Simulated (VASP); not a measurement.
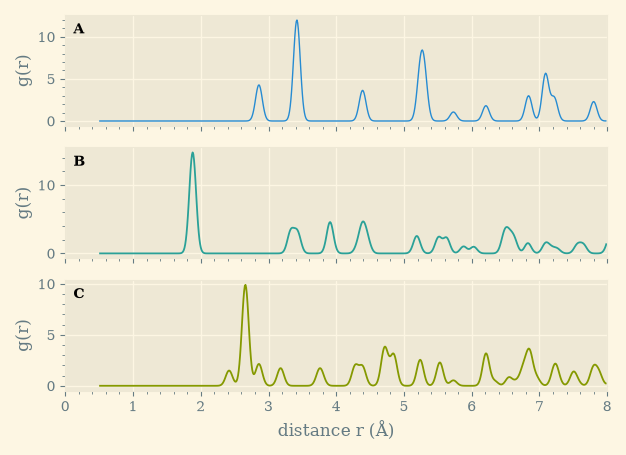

Partial pair correlation functions g(r) computed from the static structure of MnO2, each distance broadened by a Gaussian of σ = 0.05 Å. It is based on coordinates from a relaxation with VASP Kohn-Sham DFT of a periodic cell, r2SCAN with D4, VASP PAW PBE potentials, recommended in VASP.

```cif
data_structure
_symmetry_space_group_name_H-M 'P4_2/mnm'
_symmetry_Int_Tables_number 136
_cell_length_a 4.3896
_cell_length_b 4.3896
_cell_length_c 2.8642
_cell_angle_alpha 90.000
_cell_angle_beta 90.000
_cell_angle_gamma 90.000
_cell_volume 55.19
loop_
_atom_site_label
_atom_site_type_symbol
_atom_site_symmetry_multiplicity
_atom_site_Wyckoff_symbol
_atom_site_fract_x
_atom_site_fract_y
_atom_site_fract_z
_atom_site_occupancy
Mn1 Mn 2 b 0.00000 0.00000 0.50000 1
O1 O 4 f 0.30490 0.69510 0.50000 1
```

Question: Which pair of elements belongs to which panel?

Answer: panel A is Mn–Mn (first distance 2.86 Å); panel B is Mn–O (first distance 1.88–1.89 Å); panel C is O–O (first distance 2.42 Å).

Question: Give the first two coordination shells of each pair (distances closer than 0.12 Å counted as one shell; neighbours averaged over all atoms of the first element).

Answer:
```csv
pair,first shell (Å),neighbours in it,second shell (Å),neighbours in the second
Mn–Mn,2.86,2 Mn per Mn,3.42,8
Mn–O,1.88–1.89,6 O per Mn,3.33–3.43,8
O–O,2.42,1 O per O,2.66,8
```

The r2SCAN+D4 cell relaxation behind this (6 atoms in its input) needed 50 min of wall time on one MPI rank of Intel Xeon Platinum 8559C (Emerald Rapids). Command: `mpirun -np 1 vasp_std > vasp.out`. The host was shared, so the time is rough.
